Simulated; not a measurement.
## HfRh3: an electron-density study

Space group Pm-3m; the calculation finds a residual pressure of about 6 GPa at this fixed cell.

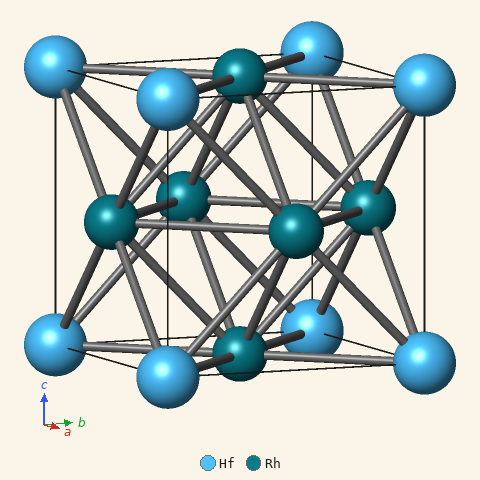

The conventional cell.

The calculation's input:

```
crystal:
  lattice:
    - [3.911, 0.0, 0.0]
    - [0.0, 3.911, 0.0]
    - [0.0, 0.0, 3.911]
  atoms:
    - { symbol: Hf, position: [0.0, 0.0, 0.0] }
    - { symbol: Rh, position: [0.0, 0.5, 0.5] }
    - { symbol: Rh, position: [0.5, 0.0, 0.5] }
    - { symbol: Rh, position: [0.5, 0.5, 0.0] }
basis:
  ecutwfc: 420
  fft_grid_basis: typed
kpoints:
  mp_grid: { grid: [10, 10, 10] }
hamiltonian:
  xc: pbe
  pseudopotentials: { kind: paw }
scf:
  occupations: { method: gaussian, width: 0.05 }
output:
  forces: true
  stress: true
  eigenvalues: true
  bader: true
  write_density: true
  volumetric_format: npy
  elf: true
```

Run with:

```sh
dft run input.yaml --threads 1 --pin off --max-ram 2560MiB --backend cpu --events-out ev --progress --plain --runs-dir out
```

The picture shows the conventional cell (a = 3.91 Å, b = 3.91 Å, c = 3.91 Å, α = 90.00°, β = 90.00°, γ = 90.00°).

All numbers below come from DFT PBE, scalar-relativistic, plane waves, PAW.

Core electrons are frozen (PAW), so the maps are meaningful between the atoms, not at the nuclei.

Part 1: Bonding charge

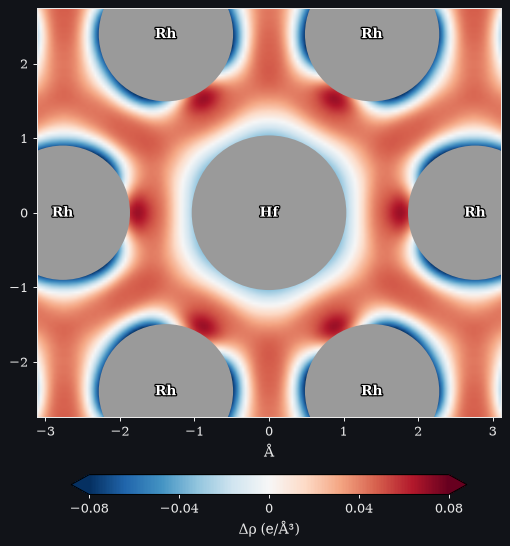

*Bonding charge density, ρ(crystal) − Σ ρ(neutral atoms): a map on the (111) plane of the conventional cell, with grey discs over the atomic cores. Cores are masked to 1.0 Å (Hf) and 0.9 Å (Rh).*

Question: What does the deformation density say about the bonding?

Answer: Hf–Rh (2.77 Å): Δρ is +0.04 e/Å³ at the midpoint.
Rh–Rh (2.77 Å): Δρ is +0.05 e/Å³ at the midpoint.
Over the whole cell, outside the masked cores, the largest gain, 0.07 e/Å³, lies 1.0 Å from a rhodium nucleus, and the largest loss lies at the edge of the masked core of Rh.
In all about 0.31 e an atom is rearranged against the free atoms.
Bader charges: Hf +1.68 and Rh −0.56 e. Among metals such charges hang on how the charge between the atoms is shared out.

Part 2: One group of states

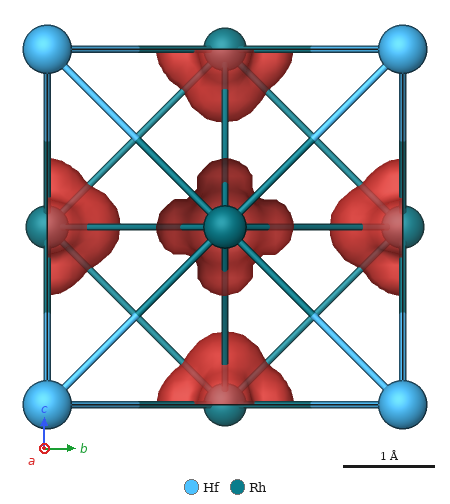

*Density of the Kohn–Sham states from −0.25 to +0.25 eV about the Fermi level (the states at the Fermi level), scaled to one electron a cell: red surface at 0.06 1/Å³, in the conventional cell seen along the a axis.*

Question: Which atoms and orbitals make up these states?

Answer: Löwdin projections on the PAW files' atomic orbitals give Rh 4d (75 %) and Hf 5d (15 %). In space (atomic cells sized by Bader volumes) the density divides as Rh about 90 % and Hf about 10 %.

Part 3: Moving an atom

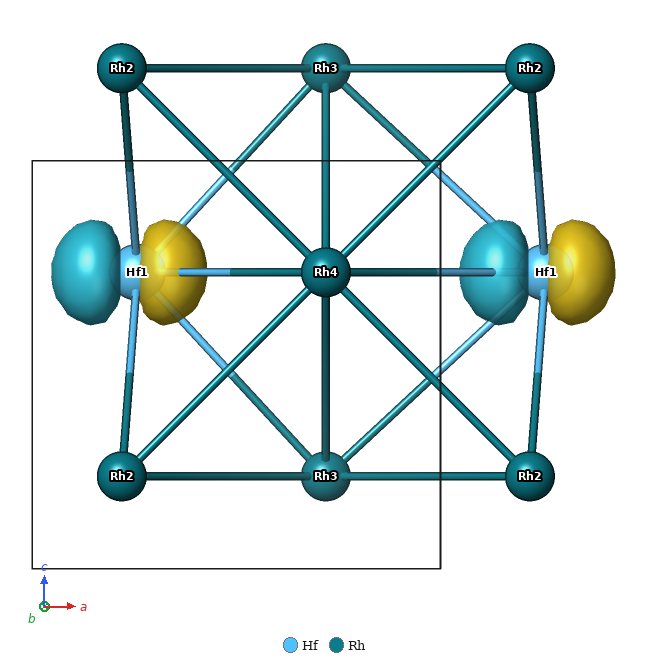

HfRh3: one atom of the 4-atom cell (and its periodic copies) was moved a little. Density after less density before, yellow at +3 and cyan at −3 e/Å³, seen along the b axis; cell a = 3.91 Å, b = 3.91 Å, c = 3.91 Å, α = 90.00°, β = 90.00°, γ = 90.00°. The lobes lie largely inside the PAW sphere, where the density is a smoothed one.

Question: Find the displaced atom and its direction.

Answer: Hf1 moved towards the yellow lobe, to the right in the picture. In the run the shift was 0.15 Å along [1 0 0] in the axes of the cell drawn.

Question: How much does the computed force on the atom change?

Answer: The force on it changes by 1.42 eV/Å along the move, against it: a stiffness of about 9.4 eV/Å² for this sublattice shift.

Part 4: Change of volume

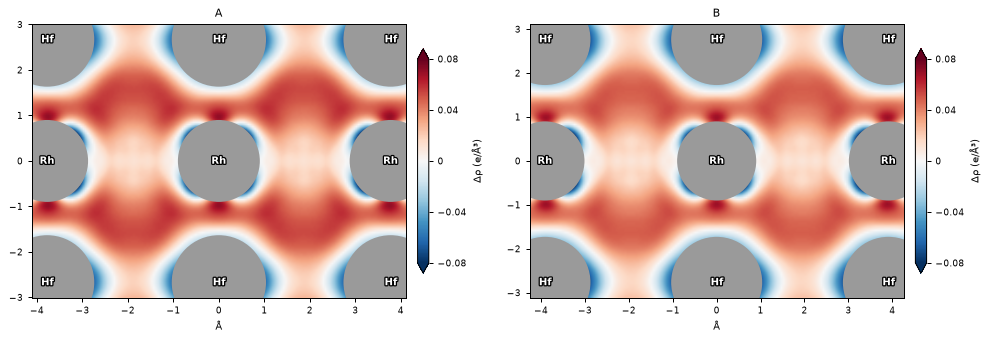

HfRh3: deformation density on the (101) plane of the conventional cell at two volumes, with the same fractional coordinates and one colour scale. Grey discs cover the cores. Panel A has 90 % of the volume of panel B.

Question: What changes between the database cell and the scaled one?

Answer: From B to A, Hf–Rh goes from 2.77 to 2.67 Å, and Δρ at its midpoint from +0.035 to +0.040 e/Å³.
The pressure is 6 GPa in B and 39 GPa in A.
The rearranged charge is 0.31 e an atom in B and 0.30 e in A.

Part 5: Putting it together

The two pressures give a mean stiffness −ΔP/Δln V of about 315 GPa over this range, with the atoms held at their fractional positions.

Cost: 4 timed runs behind this (inputs of 4 atoms) took 20 to 92 s of wall time each, on one thread of Arm Neoverse N1. The hosts were shared, and the program was a development build.
